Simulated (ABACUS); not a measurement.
Consider BaF₂.

```yaml
crystal:
  lattice:
    - [-3.10005, 0.00000, -3.10005]
    - [-3.10005, 3.10005, 0.00000]
    - [0.00000, 3.10005, -3.10005]
  atoms:
    - { symbol: Ba, position: [0.99374, 0.01209, 0.98309] }
    - { symbol: F, position: [0.74738, 0.75274, 0.74234] }
    - { symbol: F, position: [0.24841, 0.23943, 0.25909] }
```

Space group P1; changed on purpose from its base cell (atoms moved at random by about 0.05 A).

These are results of Kohn-Sham DFT of a periodic cell, PBE, PseudoDojo NC SR 0.4.1 PBE standard (ABACUS 3.10.1), not measurements.

> What can the converged valence pseudo-density and electron localisation function tell about the bonding?

Ba–F (2.59 Å): ρ at the midpoint is about 0.29 e/Å³, with its minimum of 0.24 e/Å³ about 1.4 Å from Ba; the ELF is about 0.20 at the midpoint and 0.10 at its lowest between the atoms: an ionic contact with no shared pair.
Ba–F (2.67 Å): ρ is about 0.24 e/Å³ halfway, with its minimum of 0.2 e/Å³ about 1.5 Å from Ba; the ELF is about 0.15 at the midpoint (a closed-shell, largely ionic contact).
Ba–F (2.67 Å): ρ at the midpoint is about 0.24 e/Å³, with its minimum of 0.2 e/Å³ about 1.5 Å from Ba; the ELF is about 0.15 at the midpoint; an ionic contact with no shared pair.

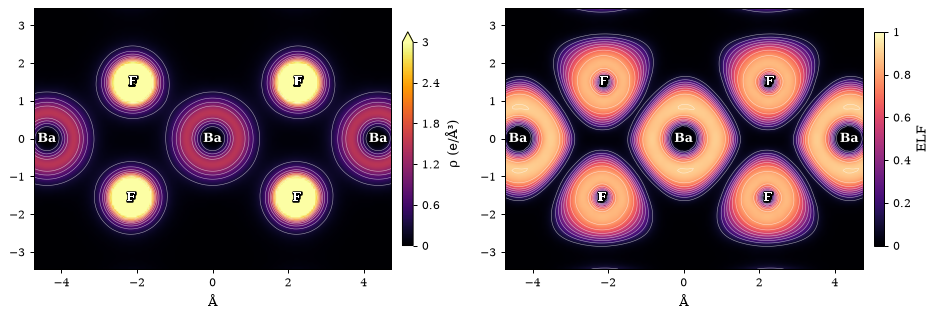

Computed valence pseudo-density and electron localisation function on the (11̄0) plane of the conventional cell, in this order. 

The density is the valence pseudo-density of a pseudopotential calculation; it isn't the true density close to the nuclei.

Timing: the PBE single point behind this (3 atoms in its input) took 1.7 min of wall time on 4 MPI ranks of Intel Xeon Platinum 8488C (Sapphire Rapids). Command: `OMP_NUM_THREADS=1 mpirun -np 4 abacus > log`. The host was shared with other jobs, which can slow a run.
